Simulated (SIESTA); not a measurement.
**Energy of InTe along an even scaling of the cell**

System: InTe (Fm-3m, 2 atoms in the cell).
Method: Kohn-Sham DFT of a periodic cell, PBEsol, PseudoDojo 0.4 standard, converted to PSML, no spin polarisation (SIESTA 5.4.2).

The 7 runs differ only in the geometry, by an even scaling of the cell at fixed fractional positions. The structure derives from an entry of the Crystallography Open Database.

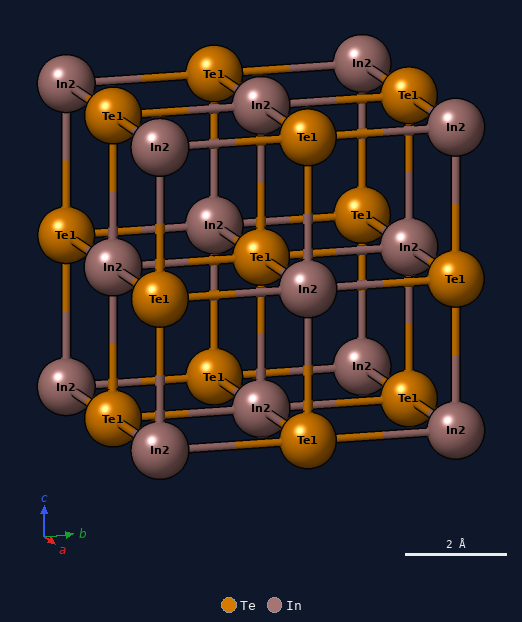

Figure 1. The structure of run 4 (ball-and-stick view of the cell 4 times as large as that of the calculation, set on its symmetry axes, seen slightly off an axis; atoms are numbered from 1 in the order of the input).

## Input of run 4
```
SystemName                      InTe
SystemLabel                     InTe
NumberOfSpecies                 2
NumberOfAtoms                   2
%block ChemicalSpeciesLabel
  1  52 Te
  2  49 In
%endblock ChemicalSpeciesLabel

LatticeConstant                 1.0 Ang
%block LatticeVectors
     0.0000000000     3.0800000000     3.0800000000
     3.0800000000     0.0000000000     3.0800000000
     3.0800000000     3.0800000000     0.0000000000
%endblock LatticeVectors
AtomicCoordinatesFormat         Fractional
%block AtomicCoordinatesAndAtomicSpecies
     0.5000000000     0.5000000000     0.5000000000  1  Te
     0.0000000000     0.0000000000     0.0000000000  2  In
%endblock AtomicCoordinatesAndAtomicSpecies

%block kgrid.MonkhorstPack
    8   0   0  0.0
    0   8   0  0.0
    0   0   8  0.0
%endblock kgrid.MonkhorstPack
XC.Functional                   GGA
XC.Authors                      PBEsol
PAO.BasisSize                   DZP
PAO.EnergyShift                 0.002 Ry
Mesh.Cutoff                     500 Ry
OccupationFunction              FD
ElectronicTemperature           0.05 eV
MaxSCFIterations                120
SCF.MustConverge                false
SCF.Mixer.Method                Pulay
SCF.Mixer.Weight                0.25
SCF.Mixer.History               8
SCF.DM.Tolerance                5.0e-05
SCF.H.Tolerance                 1.0e-03 eV
WriteForces                     true
Charge.Mulliken                 end
%block PAO.Basis
  In 4
  n=5 0 2
    7.239 0.000
  n=5 1 2
    9.500 0.000
  n=4 2 1
    4.282
  n=5 2 1
    9.500
%endblock PAO.Basis
```

Command:
```bash
siesta InTe.fdf > InTe.out 2>&1
```

Run 2 differs from it as follows:
```diff
-     0.0000000000     3.0800000000     3.0800000000
-     3.0800000000     0.0000000000     3.0800000000
-     3.0800000000     3.0800000000     0.0000000000
+     0.0000000000     3.0383732756     3.0383732756
+     3.0383732756     0.0000000000     3.0383732756
+     3.0383732756     3.0383732756     0.0000000000
```

## Results, with one run withheld

| run | volume per atom (Å³) | free energy per atom, from the lowest run given (meV) | pressure (GPa) |
| --- | --- | --- | --- |
| 1 | 27.465 | 38.68 | 5.26 |
| 2 | 28.049 | ? | ? |
| 3 | 28.634 | 10.39 | 2.61 |
| 4 | 29.218 | 2.93 | 1.50 |
| 5 | 29.802 | 0.10 | 0.49 |
| 6 | 30.387 | 0.00 | −0.40 |
| 7 | 30.971 | 2.94 | −1.21 |

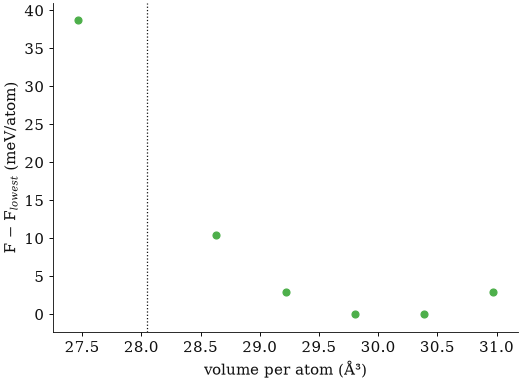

Figure 2. Free energy per atom of the runs given; the dotted line marks run 2.

Estimate the energy of run 2 from the others.

A cubic polynomial in V^(−2/3) (the Birch–Murnaghan form), fitted to the 6 runs given, misses them by at most 0.24 meV per atom. With x = V^(−2/3) − 0.10504 Å⁻², it reads F = 1.9504 + 2913.2 x + 9.2063e+05 x² + 1.2452e+07 x³ (meV per atom). At run 2 it gives 21.88 meV per atom, and the run itself gives 22.13. The slope of the fit gives a pressure −dF/dV of 3.86 GPa there, and the run prints 3.87 GPa. The fit has its minimum at 30.074 Å³ per atom, where V d²F/dV² gives 43.5 GPa: the bulk modulus at this level, since symmetry fixes the shape and the positions.

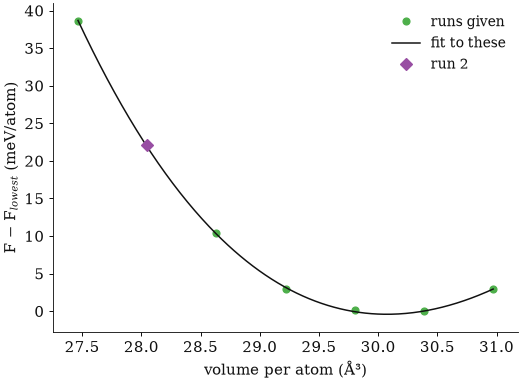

Figure 3. The fit and the withheld run.

## Some lines of the output (run 2)
```
[...]
outcell: Cell volume (Ang**3)        :     56.0988
stepf: Fermi-Dirac step function
siesta: Etot    =     -4652.339522
siesta: FreeEng =     -4652.350697
        iscf     Eharris(eV)        E_KS(eV)     FreeEng(eV)     dDmax    Ef(eV) dHmax(eV)
siesta: E_KS(eV) =            -4652.4223
siesta: E_KS - E_eggbox =     -4652.4223
siesta: Etot    =     -4652.422319
siesta: FreeEng =     -4652.432545
siesta:         Fermi =      -4.062669
siesta: Cell volume =         56.098775 Ang**3
    Orbital volume contribution        =           2.998313 eV
```

Notes: Points of doubt noted for this run: mulliken charges of long orbitals. With a small basis of atomic orbitals these values can differ much from converged plane-wave results.

Run times: 7 timed runs behind this (PBEsol single point; inputs of 2 atoms) needed 35 to 40 s of wall time each (median 37 s), on one thread of Arm Neoverse V1. Launch command of the longest: `siesta < InTe.fdf > InTe.out 2>&1`. The hosts were shared with other jobs.
